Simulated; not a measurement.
Input structure:

```xyz
4
Lattice="3.9265 0.0000 0.0000 0.0000 3.9265 0.0000 0.0000 0.0000 3.9265" Properties=species:S:1:pos:R:3 pbc="T T T"
Al    0.0000    0.0000    0.0000
Al    0.0000    1.9633    1.9633
Al    1.9633    0.0000    1.9633
Al    1.9633    1.9633    0.0000
```

Characterise the structure given above.

Answer. The element is aluminium. It is face-centred cubic, space group Fm-3m (No. 225). The arrangement is known as face-centred cubic (Cu type). The cell holds four atoms. Al bonds to twelve Al in a cuboctahedral arrangement at 2.78 Å. The bonds build a three-dimensional framework.

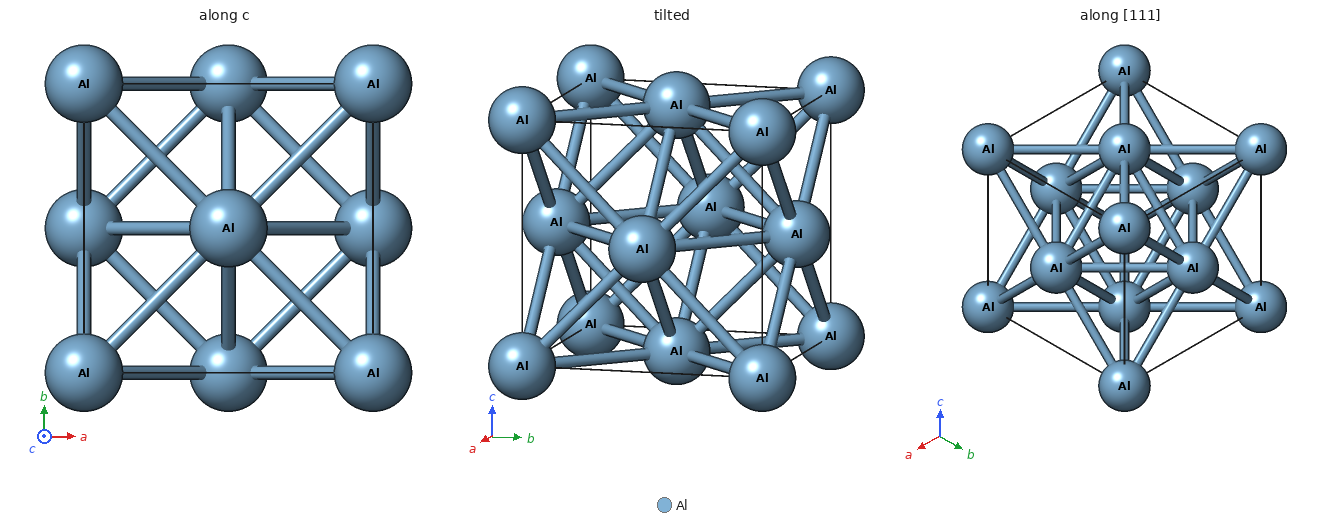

An orthographic ball-and-stick view of the structure, along the c axis, slightly off an axis and along [111]. The wireframe shows the conventional unit cell.

The structure comes from a structure as deposited in the Crystallography Open Database. The cell was then strained or its atoms displaced on purpose. It was run through an electronic-structure code as a DFT input.

Cost: the PBEsol+D3(BJ) single point behind this took 1.6 s (wall time) on one thread of Arm Neoverse V1, with a peak memory of 0.27 GiB. The command was `dft run input.yaml --threads 1 --pin off --max-ram 2560MiB --backend cpu --events-out ev --progress --plain --runs-dir out`. The host was shared, and the program was a development build.
